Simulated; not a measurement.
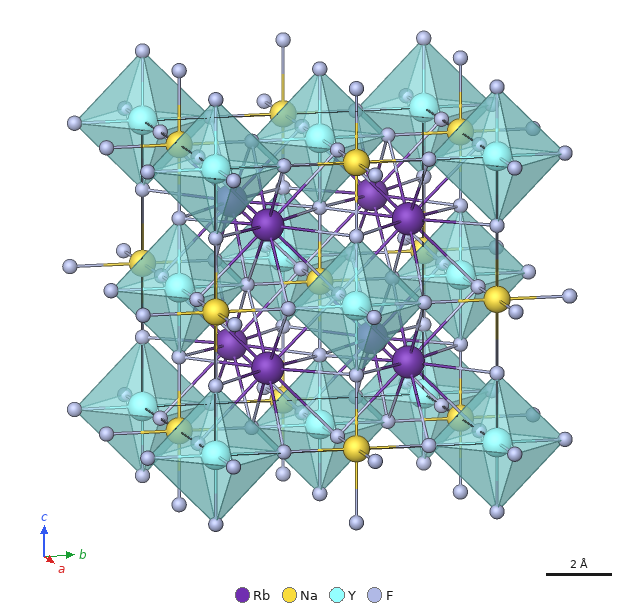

A polyhedral picture of a crystal structure, seen slightly off an axis. The edges of the conventional unit cell are marked. Some atoms of the next cells are drawn as well.

Cell parameters: a = 9.00 Å, b = 9.00 Å, c = 9.00 Å, α = 90.00°, β = 90.00°, γ = 90.00°.

Treated as bonds: F–Na up to 2.90 Å, F–Rb up to 3.60 Å, F–Y up to 2.74 Å (cut-off distances).

The composition is Rb$_{2}$NaYF$_{6}$.

### Lattice type?

Face-centred cubic.

### What is F bonded to?

Four Rb, one Na and one Y in a distorted octahedral arrangement (about 3.2 Å to Rb, 2.3 Å to Na, 2.2 Å to Y).

### How many neighbours does Rb have, and of what kind?

Each Rb has twelve F in a cuboctahedral arrangement at about 3.2 Å.

### Which coordination polyhedra are shown, and how do they join?

The polyhedra are YF6 octahedra; they share no atoms with one another.

The structure comes from a structure as deposited in the Crystallography Open Database. This is the structure after a relaxation with DFT PBE, scalar-relativistic, plane waves, PAW.

The PBE cell relaxation behind this (10 atoms in its input) took 37 s of wall time on 2 threads of Arm Neoverse V1, with a peak memory of 0.54 GiB. Launch command: `dft run input.yaml --threads 2 --pin off --max-ram 5120MiB --backend cpu --events-out ev --progress --plain --runs-dir out`. The host was shared with other jobs. The program was a development build.
